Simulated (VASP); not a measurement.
Geometry relaxation of W (part 1 of 3)

W (P-1, 1 atom in the cell), computed with Kohn-Sham DFT of a periodic cell, LDA, VASP PAW LDA potentials, materialsproject (VASP 6.6.1).

The structure derives from an entry of the Crystallography Open Database. The run did not end well. It belongs to a series of runs on one base structure; here: cell strained at random at fixed volume.

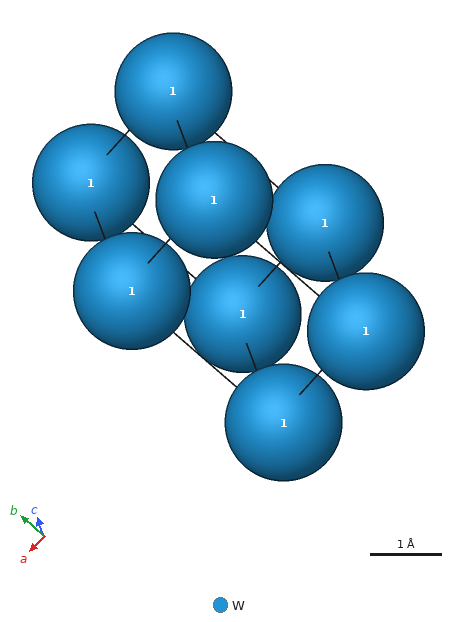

Figure 1. The starting structure (spheres-only view of the reduced cell, seen at an oblique angle; atoms are numbered from 1 in the order of the input).

INCAR:
```
SYSTEM = W
  PREC = Accurate
  ENCUT = 600
  EDIFF = 1E-8
  ISMEAR = 1
  SIGMA = 0.2
  LREAL = .False.
  LASPH = .True.
  NELM = 60
  ALGO = Fast
  ISIF = 3
  LWAVE = .False.
  LCHARG = .False.
  GGA = CA
  IBRION = 2
  NSW = 40
  EDIFFG = -0.002
```

KPOINTS:
```
regular mesh
0
Gamma
  8 8 8
  0 0 0
```

POSCAR:
```
W
1.0
   -0.0081620000      2.0071130000      2.0121910000
    2.0750340000      0.0068860000      1.9971440000
    2.0847860000      2.0018180000     -0.0028660000
W
1
Cartesian
   -0.0748246098      0.0708513941      0.0663256312
```

Hardware: 1 thread of AMD EPYC 7571, 128 GiB of memory available, shared host.

Command:
```bash
cat potpaw_LDA.64/W_sv/POTCAR > POTCAR
mpirun -np 1 vasp_std > vasp.out
```

OSZICAR:
```
N       E                     dE             d eps       ncg     rms          rms(c)
DAV:   1     0.821471254590E+02    0.82147E+02   -0.85472E+03  5736   0.157E+03
DAV:   2    -0.124923306430E+02   -0.94639E+02   -0.91887E+02  6125   0.361E+02
DAV:   3    -0.142732455489E+02   -0.17809E+01   -0.17402E+01  6622   0.468E+01
DAV:   4    -0.142864618654E+02   -0.13216E-01   -0.13202E-01  6044   0.403E+00
DAV:   5    -0.142865576950E+02   -0.95830E-04   -0.95829E-04  6427   0.379E-01    0.186E+01
RMM:   6    -0.137265835217E+02    0.55997E+00   -0.62820E-01  5724   0.796E+00    0.724E+00
RMM:   7    -0.135909375641E+02    0.13565E+00   -0.43178E-01  5734   0.625E+00    0.836E-01
RMM:   8    -0.135869404099E+02    0.39972E-02   -0.16433E-02  5885   0.145E+00    0.209E-01
RMM:   9    -0.135868646685E+02    0.75741E-04   -0.30378E-03  5725   0.647E-01    0.249E-02
RMM:  10    -0.135868971748E+02   -0.32506E-04   -0.33461E-04  6377   0.266E-01    0.949E-03
RMM:  11    -0.135869029191E+02   -0.57443E-05   -0.75175E-05  5860   0.118E-01    0.820E-03
RMM:  12    -0.135869039137E+02   -0.99460E-06   -0.14401E-05  6135   0.536E-02    0.137E-03
RMM:  13    -0.135869043402E+02   -0.42654E-06   -0.45182E-06  5909   0.282E-02    0.131E-03
RMM:  14    -0.135869043841E+02   -0.43857E-07   -0.79100E-07  5697   0.123E-02    0.569E-04
RMM:  15    -0.135869044098E+02   -0.25752E-07   -0.33892E-07  5155   0.719E-03    0.159E-04
RMM:  16    -0.135869044111E+02   -0.13076E-08   -0.16107E-08  4027   0.166E-03
   1 F= -.13586904E+02 E0= -.13585329E+02  d E =-.135869E+02
       N       E                     dE             d eps       ncg     rms          rms(c)
DAV:   1    -0.213517519054E+02   -0.77648E+01   -0.18894E+02  5942   0.200E+02    0.492E+01
RMM:   2    -0.145122397614E+02    0.68395E+01   -0.85139E+00  5764   0.359E+01    0.113E+01
RMM:   3    -0.129555797712E+02    0.15567E+01   -0.43737E+00  5720   0.257E+01    0.101E+01
RMM:   4    -0.129852813200E+02   -0.29702E-01   -0.41717E-01  6055   0.900E+00    0.134E+00
RMM:   5    -0.129816357366E+02    0.36456E-02   -0.84590E-02  5771   0.404E+00    0.220E-01
RMM:   6    -0.129827635934E+02   -0.11279E-02   -0.11658E-02  6044   0.166E+00    0.101E-01
RMM:   7    -0.129829989548E+02   -0.23536E-03   -0.22166E-03  5874   0.669E-01    0.307E-02
RMM:   8    -0.129830272202E+02   -0.28265E-04   -0.39370E-04  5782   0.291E-01    0.248E-02
RMM:   9    -0.129830432905E+02   -0.16070E-04   -0.11888E-04  5809   0.143E-01    0.190E-02
RMM:  10    -0.129830435250E+02   -0.23450E-06   -0.24784E-05  5751   0.668E-02    0.169E-03
RMM:  11    -0.129830438604E+02   -0.33534E-06   -0.30333E-06  5844   0.235E-02    0.484E-03
RMM:  12    -0.129830438527E+02    0.76263E-08   -0.88150E-07  5714   0.132E-02    0.456E-04
RMM:  13    -0.129830438738E+02   -0.21033E-07   -0.21287E-07  4436   0.578E-03    0.199E-04
RMM:  14    -0.129830438780E+02   -0.42669E-08   -0.40651E-08  3480   0.242E-03
   2 F= -.12983044E+02 E0= -.12982956E+02  d E =0.603861E+00
       N       E                     dE             d eps       ncg     rms          rms(c)
DAV:   1    -0.189094086262E+02   -0.59264E+01   -0.14037E+02  5894   0.202E+02    0.246E+01
RMM:   2    -0.142306713489E+02    0.46787E+01   -0.78859E+00  5720   0.315E+01    0.883E+00
RMM:   3    -0.136083532028E+02    0.62232E+00   -0.29054E+00  5737   0.199E+01    0.375E+00
RMM:   4    -0.136321516831E+02   -0.23798E-01   -0.18594E-01  5879   0.583E+00    0.246E+00
RMM:   5    -0.136453420753E+02   -0.13190E-01   -0.33304E-02  6070   0.262E+00    0.165E-01
RMM:   6    -0.136460725482E+02   -0.73047E-03   -0.69953E-03  5932   0.118E+00    0.399E-02
RMM:   7    -0.136461475189E+02   -0.74971E-04   -0.97083E-04  5937   0.449E-01    0.641E-02
RMM:   8    -0.136461647489E+02   -0.17230E-04   -0.26681E-04  5844   0.232E-01    0.456E-03
RMM:   9    -0.136461704708E+02   -0.57219E-05   -0.57840E-05  5933   0.101E-01    0.808E-03
RMM:  10    -0.136461713687E+02   -0.89787E-06   -0.10858E-05  5939   0.434E-02    0.105E-03
RMM:  11    -0.136461717503E+02   -0.38163E-06   -0.36656E-06  5707   0.221E-02    0.729E-04
RMM:  12    -0.136461718041E+02   -0.53804E-07   -0.58205E-07  4677   0.937E-03    0.425E-04
RMM:  13    -0.136461718241E+02   -0.19981E-07   -0.22023E-07  4276   0.540E-03    0.316E-04
RMM:  14    -0.136461718298E+02   -0.57530E-08   -0.43299E-08  4081   0.255E-03
   3 F= -.13646172E+02 E0= -.13644978E+02  d E =-.592674E-01
       N       E                     dE             d eps       ncg     rms          rms(c)
DAV:   1    -0.136494841793E+02   -0.33124E-02   -0.67583E-02  6395   0.409E+00    0.678E-01
RMM:   2    -0.136470676032E+02    0.24166E-02   -0.33528E-03  5720   0.667E-01    0.164E-01
RMM:   3    -0.136466632773E+02    0.40433E-03   -0.14963E-03  5728   0.447E-01    0.128E-01
RMM:   4    -0.136466797593E+02   -0.16482E-04   -0.11379E-04  6025   0.146E-01    0.406E-02
RMM:   5    -0.136466784693E+02    0.12899E-05   -0.33042E-05  5841   0.771E-02    0.401E-03
RMM:   6    -0.136466789323E+02   -0.46299E-06   -0.52495E-06  6174   0.325E-02    0.352E-03
RMM:   7    -0.136466790152E+02   -0.82877E-07   -0.68754E-07  5817   0.120E-02    0.194E-03
RMM:   8    -0.136466789947E+02    0.20532E-07   -0.20000E-07  5651   0.684E-03    0.457E-04
RMM:   9    -0.136466789990E+02   -0.42940E-08   -0.65298E-08  4544   0.354E-03
   4 F= -.13646679E+02 E0= -.13645551E+02  d E =-.597746E-01
       N       E                     dE             d eps       ncg     rms          rms(c)
DAV:   1    -0.139373513444E+02   -0.29067E+00   -0.96148E+00  5741   0.388E+01    0.287E+00
RMM:   2    -0.137421800465E+02    0.19517E+00   -0.18046E-01  5763   0.488E+00    0.141E+00
RMM:   3    -0.136833577212E+02    0.58822E-01   -0.90537E-02  5724   0.317E+00    0.253E-01
RMM:   4    -0.136835900339E+02   -0.23231E-03   -0.60624E-03  5864   0.106E+00    0.132E-01
RMM:   5    -0.136836413764E+02   -0.51343E-04   -0.10599E-03  5893   0.438E-01    0.387E-02
RMM:   6    -0.136836604570E+02   -0.19081E-04   -0.20157E-04  6108   0.187E-01    0.105E-02
RMM:   7    -0.136836637939E+02   -0.33369E-05   -0.38733E-05  5986   0.785E-02    0.279E-03
RMM:   8    -0.136836646548E+02   -0.86088E-06   -0.87020E-06  6074   0.360E-02    0.269E-03
RMM:   9    -0.136836648043E+02   -0.14956E-06   -0.18279E-06  5880   0.166E-02    0.145E-03
RMM:  10    -0.136836648398E+02   -0.35532E-07   -0.51694E-07  5197   0.818E-03    0.603E-04
RMM:  11    -0.136836648427E+02   -0.28606E-08   -0.87624E-08  4375   0.351E-03
   5 F= -.13683665E+02 E0= -.13683364E+02  d E =-.369858E-01
       N       E                     dE             d eps       ncg     rms          rms(c)
DAV:   1    -0.137679316859E+02   -0.84267E-01   -0.28965E+00  6068   0.215E+01    0.161E+00
RMM:   2    -0.137094522665E+02    0.58479E-01   -0.55249E-02  5753   0.269E+00    0.776E-01
RMM:   3    -0.136920789943E+02    0.17373E-01   -0.27308E-02  5723   0.175E+00    0.173E-01
RMM:   4    -0.136921492691E+02   -0.70275E-04   -0.18508E-03  5872   0.583E-01    0.809E-02
RMM:   5    -0.136921645174E+02   -0.15248E-04   -0.33088E-04  5868   0.244E-01    0.253E-02
RMM:   6    -0.136921701305E+02   -0.56131E-05   -0.62610E-05  6119   0.106E-01    0.748E-03
RMM:   7    -0.136921713089E+02   -0.11784E-05   -0.13099E-05  5929   0.451E-02    0.141E-03
RMM:   8    -0.136921715640E+02   -0.25505E-06   -0.25743E-06  5898   0.196E-02    0.136E-03
RMM:   9    -0.136921716269E+02   -0.62907E-07   -0.55429E-07  5755   0.917E-03    0.943E-04
RMM:  10    -0.136921716241E+02    0.27208E-08   -0.15146E-07  4630   0.451E-03    0.294E-04
RMM:  11    -0.136921716273E+02   -0.31832E-08   -0.31962E-08  4175   0.205E-03
   6 F= -.13692172E+02 E0= -.13691686E+02  d E =-.454926E-01
       N       E                     dE             d eps       ncg     rms          rms(c)
DAV:   1    -0.140024375939E+02   -0.31027E+00   -0.11824E+01  5834   0.434E+01    0.344E+00
RMM:   2    -0.137355936372E+02    0.26684E+00   -0.24685E-01  5753   0.564E+00    0.167E+00
RMM:   3    -0.136600935271E+02    0.75500E-01   -0.12333E-01  5728   0.370E+00    0.301E-01
RMM:   4    -0.136603795872E+02   -0.28606E-03   -0.81827E-03  5845   0.123E+00    0.160E-01
RMM:   5    -0.136604448858E+02   -0.65299E-04   -0.14913E-03  5897   0.522E-01    0.582E-02
RMM:   6    -0.136604726568E+02   -0.27771E-04   -0.30358E-04  6081   0.229E-01    0.156E-02
RMM:   7    -0.136604769733E+02   -0.43165E-05   -0.57090E-05  5924   0.943E-02    0.311E-03
RMM:   8    -0.136604781175E+02   -0.11442E-05   -0.11411E-05  6027   0.411E-02    0.329E-03
RMM:   9    -0.136604783154E+02   -0.19798E-06   -0.25568E-06  5896   0.185E-02    0.258E-03
RMM:  10    -0.136604783737E+02   -0.58253E-07   -0.53056E-07  5605   0.863E-03    0.133E-03
RMM:  11    -0.136604784063E+02   -0.32559E-07   -0.10466E-07  5523   0.428E-03    0.184E-03
RMM:  12    -0.136604783704E+02    0.35810E-07   -0.32817E-08  4153   0.226E-03    0.120E-03
RMM:  13    -0.136604783704E+02    0.29331E-10   -0.69436E-09  3592   0.985E-04
   7 F= -.13660478E+02 E0= -.13660226E+02  d E =-.137994E-01
       N       E                     dE             d eps       ncg     rms          rms(c)
DAV:   1    -0.139406140604E+02   -0.28014E+00   -0.89121E+00  5744   0.383E+01    0.299E+00
RMM:   2    -0.137489020961E+02    0.19171E+00   -0.17883E-01  5745   0.496E+00    0.144E+00
RMM:   3    -0.136926227183E+02    0.56279E-01   -0.90105E-02  5724   0.321E+00    0.299E-01
RMM:   4    -0.136929585770E+02   -0.33586E-03   -0.60814E-03  5841   0.106E+00    0.139E-01
RMM:   5    -0.136930299147E+02   -0.71338E-04   -0.10948E-03  5907   0.446E-01    0.400E-02
RMM:   6    -0.136930457884E+02   -0.15874E-04   -0.18311E-04  6062   0.183E-01    0.859E-03
RMM:   7    -0.136930500530E+02   -0.42646E-05   -0.44633E-05  5944   0.844E-02    0.353E-03
RMM:   8    -0.136930507925E+02   -0.73951E-06   -0.78987E-06  6154   0.351E-02    0.275E-03
RMM:   9    -0.136930509701E+02   -0.17752E-06   -0.18449E-06  5890   0.160E-02    0.109E-03
RMM:  10    -0.136930509929E+02   -0.22815E-07   -0.39551E-07  5336   0.726E-03    0.412E-04
RMM:  11    -0.136930509961E+02   -0.32128E-08   -0.90411E-08  4363   0.341E-03
   8 F= -.13693051E+02 E0= -.13692714E+02  d E =-.463720E-01
       N       E                     dE             d eps       ncg     rms          rms(c)
DAV:   1    -0.139754563584E+02   -0.28241E+00   -0.78010E+00  5822   0.407E+01    0.514E+00
RMM:   2    -0.137428360887E+02    0.23262E+00   -0.30517E-01  5729   0.665E+00    0.152E+00
RMM:   3    -0.136990440289E+02    0.43792E-01   -0.13677E-01  5734   0.433E+00    0.111E+00
RMM:   4    -0.137002236781E+02   -0.11796E-02   -0.13228E-02  5813   0.154E+00    0.549E-01
RMM:   5    -0.136999784073E+02    0.24527E-03   -0.43674E-03  5775   0.925E-01    0.427E-02
RMM:   6    -0.137000669764E+02   -0.88569E-04   -0.92460E-04  6316   0.412E-01    0.357E-02
RMM:   7    -0.137000783976E+02   -0.11421E-04   -0.10263E-04  5896   0.145E-01    0.295E-02
RMM:   8    -0.137000808261E+02   -0.24285E-05   -0.31945E-05  5920   0.813E-02    0.854E-03
RMM:   9    -0.137000815235E+02   -0.69740E-06   -0.82098E-06  6284   0.365E-02    0.263E-03
RMM:  10    -0.137000816333E+02   -0.10986E-06   -0.10841E-06  5943   0.122E-02    0.862E-04
RMM:  11    -0.137000816569E+02   -0.23571E-07   -0.24613E-07  4445   0.530E-03    0.619E-04
RMM:  12    -0.137000816592E+02   -0.22790E-08   -0.42511E-08  4032   0.225E-03
   9 F= -.13700082E+02 E0= -.13700031E+02  d E =-.703066E-02
       N       E                     dE             d eps       ncg     rms          rms(c)
DAV:   1    -0.137392175928E+02   -0.39136E-01   -0.99140E-01  5921   0.142E+01    0.190E+00
RMM:   2    -0.137097347133E+02    0.29483E-01   -0.36271E-02  5738   0.228E+00    0.555E-01
RMM:   3    -0.137036444127E+02    0.60903E-02   -0.17787E-02  5730   0.154E+00    0.432E-01
RMM:   4    -0.137037953087E+02   -0.15090E-03   -0.16390E-03  5806   0.542E-01    0.214E-01
RMM:   5    -0.137037509425E+02    0.44366E-04   -0.61802E-04  5769   0.342E-01    0.186E-02
RMM:   6    -0.137037620023E+02   -0.11060E-04   -0.11978E-04  6282   0.150E-01    0.124E-02
RMM:   7    -0.137037635202E+02   -0.15179E-05   -0.14185E-05  5904   0.540E-02    0.114E-02
RMM:   8    -0.137037638051E+02   -0.28493E-06   -0.41941E-06  5799   0.306E-02    0.429E-03
RMM:   9    -0.137037638996E+02   -0.94484E-07   -0.13086E-06  6226   0.151E-02    0.184E-03
RMM:  10    -0.137037639072E+02   -0.76227E-08   -0.22447E-07  5453   0.601E-03    0.153E-04
RMM:  11    -0.137037639123E+02   -0.50609E-08   -0.39151E-08  4276   0.260E-03
  10 F= -.13703764E+02 E0= -.13703578E+02  d E =-.107129E-01
       N       E                     dE             d eps       ncg     rms          rms(c)
DAV:   1    -0.137741854879E+02   -0.70422E-01   -0.20882E+00  5798   0.185E+01    0.150E+00
RMM:   2    -0.137337586723E+02    0.40427E-01   -0.40574E-02  5745   0.247E+00    0.669E-01
RMM:   3    -0.137224085098E+02    0.11350E-01   -0.18415E-02  5725   0.150E+00    0.239E-01
RMM:   4    -0.137224732736E+02   -0.64764E-04   -0.13714E-03  5793   0.513E-01    0.550E-02
RMM:   5    -0.137224901768E+02   -0.16903E-04   -0.37264E-04  5808   0.262E-01    0.238E-02
RMM:   6    -0.137224944573E+02   -0.42806E-05   -0.63202E-05  6053   0.110E-01    0.550E-03
RMM:   7    -0.137224957054E+02   -0.12481E-05   -0.13730E-05  5855   0.486E-02    0.202E-03
RMM:   8    -0.137224959661E+02   -0.26068E-06   -0.27431E-06  6003   0.220E-02    0.757E-04
RMM:   9    -0.137224960356E+02   -0.69504E-07   -0.74431E-07  5096   0.102E-02    0.226E-04
RMM:  10    -0.137224960477E+02   -0.12117E-07   -0.11945E-07  4485   0.417E-03    0.143E-04
RMM:  11    -0.137224960511E+02   -0.33642E-08   -0.43502E-08  4208   0.230E-03
  11 F= -.13722496E+02 E0= -.13722186E+02  d E =-.187321E-01
       N       E                     dE             d eps       ncg     rms          rms(c)
DAV:   1    -0.142327154627E+02   -0.51022E+00   -0.18320E+01  5825   0.548E+01    0.420E+00
RMM:   2    -0.139018623233E+02    0.33085E+00   -0.37579E-01  5747   0.759E+00    0.187E+00
RMM:   3    -0.138104382660E+02    0.91424E-01   -0.14844E-01  5727   0.433E+00    0.692E-01
RMM:   4    -0.138108366782E+02   -0.39841E-03   -0.11449E-02  5788   0.148E+00    0.186E-01
RMM:   5    -0.138110113639E+02   -0.17469E-03   -0.29140E-03  5847   0.731E-01    0.623E-02
RMM:   6    -0.138110458461E+02   -0.34482E-04   -0.46219E-04  6001   0.297E-01    0.152E-02
```
